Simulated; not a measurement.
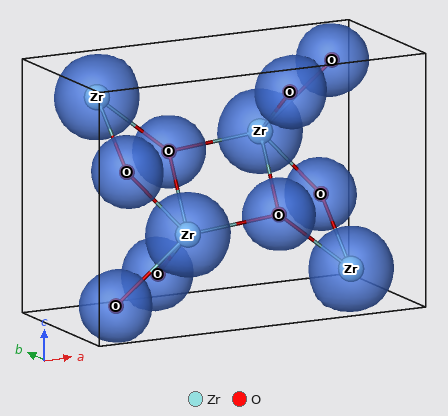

The picture shows: ZrO₂. Isosurface of the valence pseudo-density at 1 e/Å³ (blue), seen at an oblique angle. Sticks mark near contacts.

Space group Pnma; a cell that goes back to a database of computed crystals (as listed there, or changed since), not necessarily the ambient phase; not relaxed (largest force 0.5 eV/Å); computed pressure about 14 GPa in this cell.

Computed with Kohn-Sham DFT of a periodic cell, PBE, built-in PAW.

Core electrons are frozen (PAW), and the valence fields are smoothed inside the atomic spheres.

> How is the density connected at this value?

At this value the density breaks into separate islands; it holds about 65 % of the electrons treated as valence (semicore included). It bridges none of the near contacts. It is pinched off along the sampled Zr–O (2.04 Å), Zr–O (2.09 Å) and Zr–O (2.22 Å) contacts. On the grid the lowest density along these lines, outside the cores, is 0.77 e/Å³ (Zr–O, 2.04 Å), 0.66 e/Å³ (Zr–O, 2.09 Å) and 0.5 e/Å³ (Zr–O, 2.22 Å).

> Does the calculation make it a metal, or give it a gap?

It is gapped, with a Kohn–Sham gap of 4.3 eV at the computed k-points, an upper bound to the gap of this method.

The PBE single point behind this (12 atoms in its input) needed 6.7 s of wall time on 4 threads of Arm Neoverse V2, with a peak memory of 0.67 GiB. Launch command: `dft run input.yaml --threads 4 --pin off --max-ram 11264MiB --backend cpu --events-out ev --progress --plain --runs-dir out`. The host was shared, and the program was a development build.
